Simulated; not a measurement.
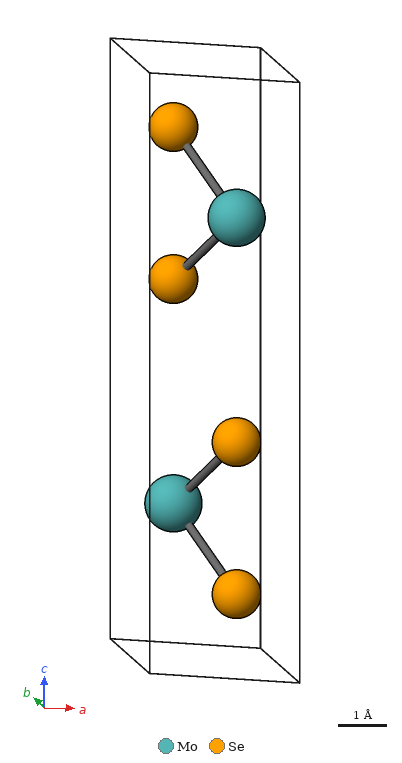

The figure gives a ball-and-stick picture of the atoms, viewed slightly off an axis. The conventional unit cell is outlined; an atom on or near a face, edge or corner is repeated at each equivalent position.

MoSe$_{2}$, space group P6_3/mmc (No. 194), a = 3.31 Å, b = 3.31 Å, c = 13.09 Å, α = 90.00°, β = 90.00°, γ = 120.00°.

Setup: DFT, r2SCAN, plane waves, PAW; plane waves to 500 eV, a 9×9×2 grid in reciprocal space, no spin polarisation.

> How large a gap does the method give, if there is one?

A semiconductor at this level, with a gap of 1.10 eV, indirect; the smallest direct gap is 1.49 eV.

> Estimate ε∞.

ε∞ averages 12.9.

The structure comes from a structure as deposited in the Crystallography Open Database. Earlier steps of the study may have refined or changed the cell and positions. It was run through an electronic-structure code as a DFT input.

Time and hardware: the run behind this (6 atoms in its input) took 4 min on 2 threads of AMD EPYC 7R13 (Zen 3), with a peak memory of 2.7 GiB. The host was shared with other jobs. The program was a development build.
